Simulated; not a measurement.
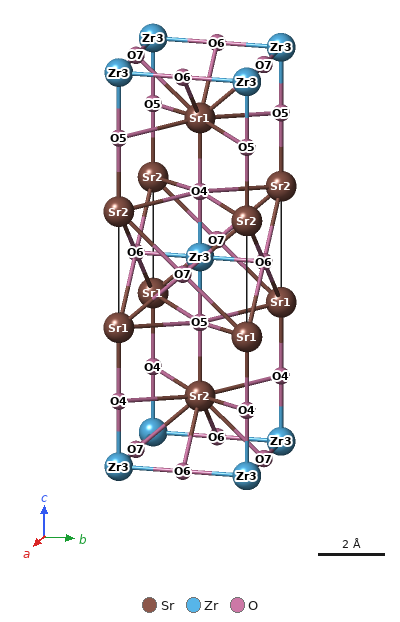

*The starting structure (ball-and-stick view of the cell 2 times as large as that of the calculation, set on its symmetry axes, seen slightly off an axis; atoms are numbered from 1 in the order of the input). An atom can appear more than once, as a periodic image.*

## Geometry relaxation of Sr₂ZrO₄ (part 1 of 2)

System: Sr₂ZrO₄ (7 atoms in the cell).
Method: DFT PBE, scalar-relativistic, plane waves, PAW, no spin polarisation.

The structure comes from a database or a generator, so it may or may not be a known phase. Figures and captions count atoms from 1; the log counts them from 0 in places.

Log
```
basis.fft_grid_basis auto: the FFT boxes are laid along the combinations [[1, 0, 1], [0, 1, 1], [0, 0, 1]] of the cell's own vectors, 4.064, 4.064 and 6.902 Å long. The dense box has 30×30×48 points. Along the cell's own vectors, as sized, it would have 48×48×48, 2.56 times as many. Of the 16 symmetry operations that the crystal satisfies within crystal.symmetry.tolerance (time reversal apart; of a slab, those that keep its plane) the dense box along the cell's own vectors carries 16, and the one as laid loses 12 of those. basis.fft_grid_basis: typed keeps the cell's own vectors: state it where this run's energies or levels are differenced outside the engine with another run's, or held beside a run that keeps those vectors.
Engine: dft, aarch64-unknown-linux-gnu
Pseudopotentials: kind: paw
Pseudopotential: Sr, paw, valence charge 10, recommended cutoff 420 eV (normal), Sr.paw
Pseudopotential: Zr, paw, valence charge 12, recommended cutoff 420 eV (normal), Zr.paw
Pseudopotential: O, paw, valence charge 6, recommended cutoff 420 eV (normal), O.paw
Functional definition: PBE
  parameter kappa = 0.804
  parameter beta = 0.06672455060314922
  exchange = pbe_x(kappa = kappa, mu = beta*pi^2/3)
  correlation = pbe_c(beta = beta)
Crystal: 7 atoms, lattice volume = 103.660 Å³
Basis set: ecut = 420 eV, 2009 PW (Γ), FFT grids on a1+a3, a2+a3, a3, exchange–correlation on 60×60×96 points (8 copies of the dense FFT grid, shifted against one another)
Bands: 35, of which v1, the nominal top of the filled ones, is band 28 counted from 1 (27 counted from 0)
Symmetry: 16 space group operations
Space group: I4/mmm (ITA 139), of the structure as read, at distance tolerance 4.7e-5 Å
k-points: 59 of 512
Non-local potential: Sr, projectors of the file, l = 0: 3, l = 1: 2, l = 2: 2
Non-local potential: Zr, projectors of the file, l = 0: 3, l = 1: 2, l = 2: 2, l = 3: 2
Non-local potential: O, projectors of the file, l = 0: 2, l = 1: 2, l = 2: 1
PAW form: soft (Blöchl's): semilocal exchange-correlation on the pseudo side does not see the compensation charge
PAW one-centre angular grid: Sr, 110 points (default); XC on 64 Gauss nodes
PAW one-centre angular grid: Zr, 590 points (default); XC on 64 Gauss nodes
PAW one-centre angular grid: O, 110 points (default); XC on 64 Gauss nodes
Initial density: superposition of atomic densities (neutral atoms: chi_scale 0, normalization atom), corrected by the library's trained network
Initial wavefunctions: pseudopotential atomic-orbital guess
Functional: x = pbe(κ = 0.804, μ = 0.2195149727645171), c = pbe(β = 0.06672455060314922)
SCF iter   1: F=—  HF=-13553.659724 eV  |F-HF|=—  |Δ(HF+E_count)|=         —  Δρ=1.59e-3  dr2=7.17e-3  ethr=1.77e-3  ⟨swp⟩=10.8  Hψ=12078  notcnv=0  defer=2
preconditioner: auto → Resta (q_TF=auto, 2.462 Å⁻¹)  ε∞=3.6  [insulator: Δε(μ)=3.260 eV  Ē_g=16.073 eV  σ=0.020 eV  W_gap=1.00  n_scr=32 (ndim 8)  ℏωp=25.8 eV  f_vac=0.020  D(μ)=0.00/eV (n_scr^D=0)  ε∞_Penn≈3.6]
SCF iter   2: F=—  HF=-13553.659886 eV  |F-HF|=—  |Δ(HF+E_count)|=   1.63e-4  Δρ=7.79e-4  dr2=9.23e-4  ethr=1.28e-5  ⟨swp⟩=2.7  Hψ=4572  notcnv=0  defer=132
SCF iter   3: F=—  HF=-13553.659988 eV  |F-HF|=—  |Δ(HF+E_count)|=   1.02e-4  Δρ=4.30e-4  dr2=2.67e-4  ethr=1.65e-6  ⟨swp⟩=2.0  Hψ=3142  notcnv=0  defer=132
SCF iter   4: F=—  HF=-13553.659975 eV  |F-HF|=—  |Δ(HF+E_count)|=   1.30e-5  Δρ=1.57e-4  dr2=4.25e-5  ethr=4.77e-7  ⟨swp⟩=2.0  Hψ=2940  notcnv=0  defer=132
SCF iter   5: F=—  HF=-13553.660047 eV  |F-HF|=—  |Δ(HF+E_count)|=   7.19e-5  Δρ=5.34e-5  dr2=2.84e-6  ethr=7.60e-8  ⟨swp⟩=2.2  Hψ=3202  notcnv=0  defer=132
SCF iter   6: F=—  HF=-13553.660050 eV  |F-HF|=—  |Δ(HF+E_count)|=   2.78e-6  Δρ=3.52e-5  dr2=9.14e-7  ethr=5.06e-9  ⟨swp⟩=2.0  Hψ=3159  notcnv=0  defer=132
SCF iter   7: F=—  HF=-13553.660050 eV  |F-HF|=—  |Δ(HF+E_count)|=   9.32e-8  Δρ=9.88e-6  dr2=1.06e-7  ethr=1.63e-9  ⟨swp⟩=2.0  Hψ=3123  notcnv=0  defer=132
SCF iter   8: F=-13553.660050 eV  HF=-13553.660050 eV  |F-HF|=8.33e-9  |Δ(HF+E_count)|=   8.98e-8  Δρ=2.29e-6  dr2=6.20e-9  ethr=1.79e-10  ⟨swp⟩=11.2  Hψ=9550  notcnv=0
SCF 1 converged in 8 iterations: F = -13553.660050 eV  dr2 = 6.20e-9
  greatest PAW one-centre occupation: 0.995 electrons in one spin orbital (limit 2), on the Zr atom at site 2 (counted from 0), in its partial waves of l = 0
relax step   1: F+E_penalty+E_count = -13553.66005025 eV  Δ(F+E_penalty+E_count) = +0.000e0 eV  max|allowed force component| = 2.323e-1 eV/Å  Δτ_max = 0.0000 Å  P = +8.618 GPa  Ω = 103.660 Å³  fix = [volume]  reactions: volume +8.618 GPa  (8 SCF iters, dr2 threshold 1.00e-7 eV, accepted)
Basis set: ecut = 420 eV, 2017 PW (Γ), FFT grids on a1+a3, a2+a3, a3, exchange–correlation on 60×60×96 points (8 copies of the dense FFT grid, shifted against one another)
Initial density: handed on by an earlier stage of this run
Initial wavefunctions: those handed on with the density
iter 1 solved again at ethr=2.14e-5 eV; its pass at ethr=3.10e-3 eV (dr2=1.20e-2 eV) is discarded
SCF iter   1: F=—  HF=-13553.656480 eV  |F-HF|=—  |Δ(HF+E_count)|=         —  Δρ=3.50e-3  dr2=1.51e-2  ethr=2.14e-5  ⟨swp⟩=3.3  Hψ=12408  notcnv=0
preconditioner: auto → Resta (q_TF=auto, 2.462 Å⁻¹)  ε∞=3.6  [insulator: Δε(μ)=3.098 eV  Ē_g=16.074 eV  σ=0.020 eV  W_gap=1.00  n_scr=32 (ndim 8)  ℏωp=25.8 eV  f_vac=0.026  D(μ)=0.00/eV (n_scr^D=0)  ε∞_Penn≈3.6]
SCF iter   2: F=—  HF=-13553.653091 eV  |F-HF|=—  |Δ(HF+E_count)|=   3.39e-3  Δρ=1.67e-3  dr2=2.46e-3  ethr=2.14e-5  ⟨swp⟩=3.1  Hψ=3751  notcnv=0
SCF iter   3: F=—  HF=-13553.652546 eV  |F-HF|=—  |Δ(HF+E_count)|=   5.45e-4  Δρ=7.68e-4  dr2=6.67e-4  ethr=4.39e-6  ⟨swp⟩=2.0  Hψ=3469  notcnv=0
SCF iter   4: F=—  HF=-13553.652406 eV  |F-HF|=—  |Δ(HF+E_count)|=   1.40e-4  Δρ=1.89e-4  dr2=2.96e-5  ethr=1.19e-6  ⟨swp⟩=2.1  Hψ=3087  notcnv=0
SCF iter   5: F=-13553.652406 eV  HF=-13553.652405 eV  |F-HF|=3.14e-7  |Δ(HF+E_count)|=   6.59e-7  Δρ=3.01e-5  dr2=6.47e-7  ethr=1.25e-9  ⟨swp⟩=7.5  Hψ=12855  notcnv=0
SCF 2 converged in 5 iterations: F = -13553.652406 eV  dr2 = 6.47e-7
relax step   2: F+E_penalty+E_count = -13553.65240553 eV  Δ(F+E_penalty+E_count) = +7.645e-3 eV  max|allowed force component| = 3.314e-1 eV/Å  Δτ_max = 0.0287 Å  P = +8.083 GPa  Ω = 103.660 Å³  energy of the carried Pulay correction = -2.474e-16 eV  fix = [volume]  (5 SCF iters, dr2 threshold 7.00e-7 eV, rejected (line search))
Basis set: ecut = 420 eV, 2025 PW (Γ), FFT grids on a1+a3, a2+a3, a3, exchange–correlation on 60×60×96 points (8 copies of the dense FFT grid, shifted against one another)
iter 1 solved again at ethr=1.23e-5 eV; its pass at ethr=3.10e-3 eV (dr2=6.86e-3 eV) is discarded
SCF iter   1: F=—  HF=-13553.664325 eV  |F-HF|=—  |Δ(HF+E_count)|=         —  Δρ=2.49e-3  dr2=8.17e-3  ethr=1.23e-5  ⟨swp⟩=3.4  Hψ=12335  notcnv=0
preconditioner: auto → Resta (q_TF=auto, 2.462 Å⁻¹)  ε∞=3.6  [insulator: Δε(μ)=3.321 eV  Ē_g=16.073 eV  σ=0.020 eV  W_gap=1.00  n_scr=32 (ndim 8)  ℏωp=25.8 eV  f_vac=0.022  D(μ)=0.00/eV (n_scr^D=0)  ε∞_Penn≈3.6]
SCF iter   2: F=—  HF=-13553.662446 eV  |F-HF|=—  |Δ(HF+E_count)|=   1.88e-3  Δρ=1.20e-3  dr2=1.34e-3  ethr=1.23e-5  ⟨swp⟩=2.9  Hψ=3615  notcnv=0
SCF iter   3: F=—  HF=-13553.662143 eV  |F-HF|=—  |Δ(HF+E_count)|=   3.02e-4  Δρ=6.00e-4  dr2=4.10e-4  ethr=2.40e-6  ⟨swp⟩=2.0  Hψ=3309  notcnv=0
SCF iter   4: F=—  HF=-13553.662057 eV  |F-HF|=—  |Δ(HF+E_count)|=   8.62e-5  Δρ=1.49e-4  dr2=1.93e-5  ethr=7.31e-7  ⟨swp⟩=2.0  Hψ=2859  notcnv=0
SCF iter   5: F=—  HF=-13553.662106 eV  |F-HF|=—  |Δ(HF+E_count)|=   4.94e-5  Δρ=2.95e-5  dr2=5.52e-7  ethr=3.44e-8  ⟨swp⟩=2.2  Hψ=3513  notcnv=0
SCF iter   6: F=—  HF=-13553.662107 eV  |F-HF|=—  |Δ(HF+E_count)|=   9.43e-7  Δρ=7.66e-6  dr2=5.84e-8  ethr=9.85e-10  ⟨swp⟩=2.0  Hψ=3404  notcnv=0
SCF iter   7: F=—  HF=-13553.662107 eV  |F-HF|=—  |Δ(HF+E_count)|=   6.26e-9  Δρ=5.16e-6  dr2=2.12e-8  ethr=1.04e-10  ⟨swp⟩=2.0  Hψ=3360  notcnv=0
SCF iter   8: F=—  HF=-13553.662107 eV  |F-HF|=—  |Δ(HF+E_count)|=   4.08e-9  Δρ=1.47e-6  dr2=1.33e-9  ethr=3.79e-11  ⟨swp⟩=2.0  Hψ=3352  notcnv=0
SCF iter   9: F=-13553.662107 eV  HF=-13553.662107 eV  |F-HF|=2.36e-11  |Δ(HF+E_count)|=  9.84e-10  Δρ=2.04e-7  dr2=4.82e-11  ethr=1.00e-12  ⟨swp⟩=6.3  Hψ=9352  notcnv=0
SCF 3 converged in 9 iterations: F = -13553.662107 eV  dr2 = 4.82e-11
relax step   3: F+E_penalty+E_count = -13553.66210725 eV  Δ(F+E_penalty+E_count) = -2.057e-3 eV  max|allowed force component| = 7.390e-2 eV/Å  Δτ_max = 0.0076 Å  P = +8.427 GPa  Ω = 103.660 Å³  energy of the carried Pulay correction = +4.751e-15 eV  fix = [volume]  reactions: volume +8.427 GPa  (9 SCF iters, accepted)
iter 1 solved again at ethr=5.32e-8 eV; its pass at ethr=3.10e-3 eV (dr2=2.98e-5 eV) is discarded
SCF iter   1: F=—  HF=-13553.662305 eV  |F-HF|=—  |Δ(HF+E_count)|=         —  Δρ=1.18e-4  dr2=3.23e-5  ethr=5.32e-8  ⟨swp⟩=3.0  Hψ=11397  notcnv=0
preconditioner: auto → Resta (q_TF=auto, 2.462 Å⁻¹)  ε∞=3.6  [insulator: Δε(μ)=3.287 eV  Ē_g=16.073 eV  σ=0.020 eV  W_gap=1.00  n_scr=32 (ndim 8)  ℏωp=25.8 eV  f_vac=0.023  D(μ)=0.00/eV (n_scr^D=0)  ε∞_Penn≈3.6]
SCF iter   2: F=—  HF=-13553.662350 eV  |F-HF|=—  |Δ(HF+E_count)|=   4.51e-5  Δρ=5.50e-5  dr2=6.43e-6  ethr=5.32e-8  ⟨swp⟩=2.2  Hψ=2789  notcnv=0
SCF iter   3: F=-13553.662348 eV  HF=-13553.662348 eV  |F-HF|=9.93e-8  |Δ(HF+E_count)|=   1.99e-6  Δρ=1.07e-5  dr2=1.95e-7  ethr=6.09e-10  ⟨swp⟩=6.0  Hψ=11299  notcnv=0
SCF 4 converged in 3 iterations: F = -13553.662348 eV  dr2 = 1.95e-7
relax step   4: F+E_penalty+E_count = -13553.66234833 eV  Δ(F+E_penalty+E_count) = -2.411e-4 eV  max|allowed force component| = 4.532e-2 eV/Å  Δτ_max = 0.0012 Å  P = +8.398 GPa  Ω = 103.660 Å³  energy of the carried Pulay correction = +3.959e-16 eV  fix = [volume]  reactions: volume +8.398 GPa  (3 SCF iters, dr2 threshold 3.41e-7 eV, accepted)
iter 1 solved again at ethr=3.60e-7 eV; its pass at ethr=3.10e-3 eV (dr2=2.01e-4 eV) is discarded
SCF iter   1: F=—  HF=-13553.662574 eV  |F-HF|=—  |Δ(HF+E_count)|=         —  Δρ=2.93e-4  dr2=2.28e-4  ethr=3.60e-7  ⟨swp⟩=3.3  Hψ=11710  notcnv=0
preconditioner: auto → Resta (q_TF=auto, 2.462 Å⁻¹)  ε∞=3.6  [insulator: Δε(μ)=3.302 eV  Ē_g=16.071 eV  σ=0.020 eV  W_gap=1.00  n_scr=32 (ndim 8)  ℏωp=25.8 eV  f_vac=0.023  D(μ)=0.00/eV (n_scr^D=0)  ε∞_Penn≈3.6]
SCF iter   2: F=—  HF=-13553.662520 eV  |F-HF|=—  |Δ(HF+E_count)|=   5.33e-5  Δρ=1.46e-4  dr2=4.16e-5  ethr=3.60e-7  ⟨swp⟩=2.0  Hψ=2675  notcnv=0
SCF iter   3: F=—  HF=-13553.662563 eV  |F-HF|=—  |Δ(HF+E_count)|=   4.24e-5  Δρ=1.07e-4  dr2=1.27e-5  ethr=7.44e-8  ⟨swp⟩=2.0  Hψ=3260  notcnv=0
SCF iter   4: F=—  HF=-13553.662560 eV  |F-HF|=—  |Δ(HF+E_count)|=   2.68e-6  Δρ=2.49e-5  dr2=6.45e-7  ethr=2.27e-8  ⟨swp⟩=2.0  Hψ=2622  notcnv=0
SCF iter   5: F=-13553.662560 eV  HF=-13553.662560 eV  |F-HF|=6.92e-9  |Δ(HF+E_count)|=   1.54e-7  Δρ=4.78e-6  dr2=1.92e-8  ethr=2.29e-10  ⟨swp⟩=7.3  Hψ=10127  notcnv=0
SCF 5 converged in 5 iterations: F = -13553.662560 eV  dr2 = 1.92e-8
relax step   5: F+E_penalty+E_count = -13553.66255985 eV  Δ(F+E_penalty+E_count) = -2.115e-4 eV  max|allowed force component| = 7.209e-3 eV/Å  Δτ_max = 0.0031 Å  P = +8.368 GPa  Ω = 103.660 Å³  energy of the carried Pulay correction = -4.948e-17 eV  fix = [volume]  reactions: volume +8.368 GPa  (5 SCF iters, dr2 threshold 1.28e-7 eV, accepted)
Initial wavefunctions: pseudopotential atomic-orbital guess (no wavefunctions were taken with the density)
iter 1 solved again at ethr=1.46e-6 eV; its pass at ethr=3.10e-3 eV (dr2=8.20e-4 eV) is discarded
SCF iter   1: F=—  HF=-13553.662523 eV  |F-HF|=—  |Δ(HF+E_count)|=         —  Δρ=9.39e-6  dr2=5.39e-8  ethr=1.46e-6  ⟨swp⟩=3.6  Hψ=17273  notcnv=0
eigensolver tolerance schedule: the retry pair's looser diagonalisation over-reported the residual by 15220.18 of it (diagonalisation noise at an unbounded share of the residual, at the tolerance the schedule requests for it); recorded, not acted on — ethr = c·dr2/N_el stays at c = 1.0e-1
preconditioner: auto → Resta (q_TF=auto, 2.462 Å⁻¹)  ε∞=3.6  [insulator: Δε(μ)=3.293 eV  Ē_g=16.071 eV  σ=0.020 eV  W_gap=1.00  n_scr=32 (ndim 8)  ℏωp=25.8 eV  f_vac=0.023  D(μ)=0.00/eV (n_scr^D=0)  ε∞_Penn≈3.6]
SCF iter   2: F=—  HF=-13553.662583 eV  |F-HF|=—  |Δ(HF+E_count)|=   5.95e-5  Δρ=7.12e-6  dr2=4.54e-8  ethr=9.62e-11  ⟨swp⟩=4.0  Hψ=5820  notcnv=0
SCF iter   3: F=—  HF=-13553.662583 eV  |F-HF|=—  |Δ(HF+E_count)|=   5.25e-9  Δρ=3.40e-6  dr2=1.18e-8  ethr=8.11e-11  ⟨swp⟩=2.0  Hψ=2536  notcnv=0
SCF iter   4: F=—  HF=-13553.662583 eV  |F-HF|=—  |Δ(HF+E_count)|=   3.02e-9  Δρ=1.11e-6  dr2=1.60e-9  ethr=2.10e-11  ⟨swp⟩=2.0  Hψ=3111  notcnv=0
SCF iter   5: F=—  HF=-13553.662583 eV  |F-HF|=—  |Δ(HF+E_count)|=  7.66e-10  Δρ=1.32e-6  dr2=1.39e-9  ethr=2.86e-12  ⟨swp⟩=2.0  Hψ=3264  notcnv=0
SCF iter   6: F=—  HF=-13553.662583 eV  |F-HF|=—  |Δ(HF+E_count)|=  5.82e-11  Δρ=8.43e-7  dr2=5.65e-10  ethr=2.48e-12  ⟨swp⟩=2.0  Hψ=2690  notcnv=0
SCF iter   7: F=-13553.662583 eV  HF=-13553.662583 eV  |F-HF|=6.00e-11  |Δ(HF+E_count)|=  4.00e-11  Δρ=4.39e-7  dr2=1.42e-10  ethr=1.00e-12  ⟨swp⟩=5.7  Hψ=7525  notcnv=0
SCF 6 converged in 7 iterations: F = -13553.662583 eV  dr2 = 1.42e-10
relax step   6: F+E_penalty+E_count = -13553.66258264 eV  Δ(F+E_penalty+E_count) = -2.280e-5 eV  max|allowed force component| = 7.141e-3 eV/Å  Δτ_max = 0.0000 Å  P = +8.367 GPa  Ω = 103.660 Å³  fix = [volume]  reactions: volume +8.367 GPa  stress off target by 6.82e-2 GPa on what of the cell is left free  SCF on the basis re-selected at this cell (its energy is not comparable with the rows above)  (7 SCF iters)
```

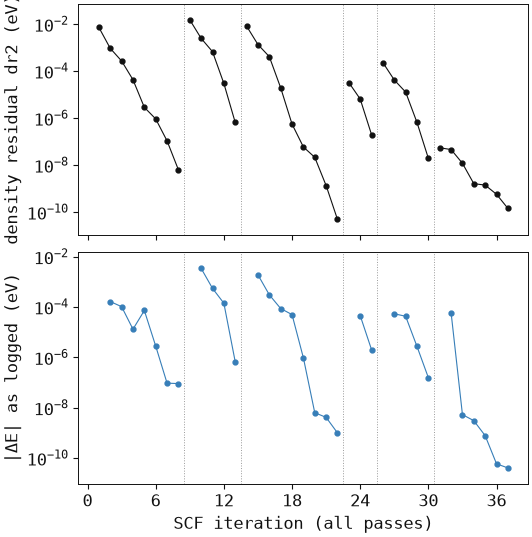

*Convergence of the self-consistent field: density residual dr2 and size of the energy change against the SCF iteration. The dotted lines part the SCF passes of the relaxation: geometry steps, rejected trials and re-solves on a re-selected basis.*

The 6 passes take 3 to 9 iterations each, 37 in all.

Time and hardware: a run of the PBE fixed-volume relaxation behind this (7 atoms in its input) took 93 s of wall time on one thread of Arm Neoverse V1, with a peak memory of 0.47 GiB. Launch command: `dft run input.yaml --threads 1 --pin off --max-ram 2560MiB --backend cpu --events-out ev --progress --plain --runs-dir out`. The host was shared with other jobs. The program was a development build.
